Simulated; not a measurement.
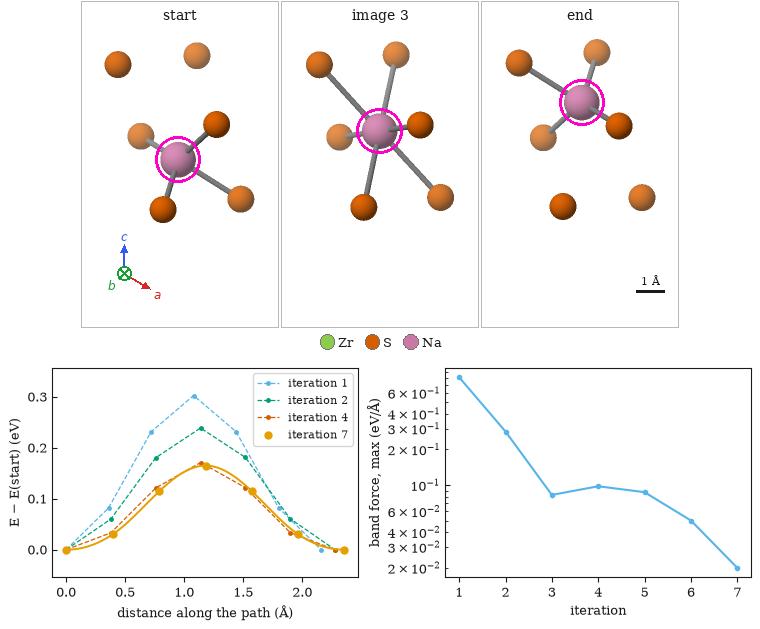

A nudged-elastic-band calculation for a defect cell of composition NaZr8S16 (cell charge +1) (25 atoms in the cell). Images are numbered from 0 (start) to 6 (end). The plot follows the band through its iterations. Style: ball-and-stick. Shown: the atoms within 4.0 Å of the middle of the path, along the b axis. The moving atom is ringed, with any periodic copies. Bonds to atoms that aren't drawn are left out.

All numbers below come from DFT PBE, scalar-relativistic, plane waves, PAW. Run with plane-wave cutoff 420 eV; k-point mesh 2 × 2 × 2; Gaussian smearing 0.02 eV; 5 movable images; climbing image.

Question: How did the profile develop, and is the result final?

Answer: The run is converged, with reservations. The band converged in 7 iterations. The largest component of the band force went from 0.81 to 0.02 eV/Å. The climbing image converged on the top of the path. Its curvatures weren't checked. The first iteration put the highest image at 0.303 eV. The two ends have the same energy, and the highest point, image 3, lies 0.165 eV above the start.

Limits of the set-up: the cell is charged, on a uniform background, and energies carry no finite-size correction.

Cost: 11 min on 4 threads of Arm Neoverse V1, with other jobs on the host, peak memory 3.3 GiB.
